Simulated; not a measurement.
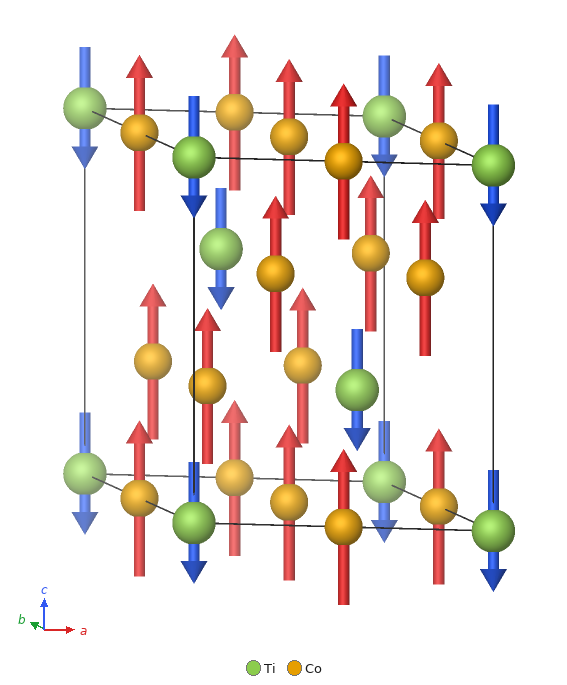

Crystal structure, spheres-only style, seen slightly off an axis. One simulation cell is outlined, and atoms on its boundary appear in each equivalent place. Arrows are the site magnetic moments above 0.25 μB; longer means larger, and red and blue are up and down (without spin-orbit coupling the axis itself is arbitrary).

This is the state reached for TiCo₃. Setup: unnamed code, DFT PBE, scalar-relativistic, plane waves, PAW; a cutoff energy of 420 eV, a 12×12×6 sampling of the Brillouin zone, Gaussian smearing of 0.1 eV, collinear spins.

What is the magnetic arrangement?

Answer. Ferrimagnetic (within this cell). Site moments: 3 Ti −0.4 μB and 9 Co +1.1 μB. The net spin moment of the whole cell is 8.1 μB, including what lies between the atoms and on sites without an arrow.

The initial geometry was a structure as deposited in the Crystallography Open Database. Earlier steps of the study, as a rule a relaxation of our own, may have changed the cell and positions, so they can lie some per cent off the listed ones. It was the input of a calculation with the program.

Run time: a run of the PBE single point behind this (12 atoms in its input) took 4.3 min of wall time on 4 threads of AMD EPYC (Zen 3), with a peak memory of 2.5 GiB. The host was shared, so the time is rough. The program was a development build.
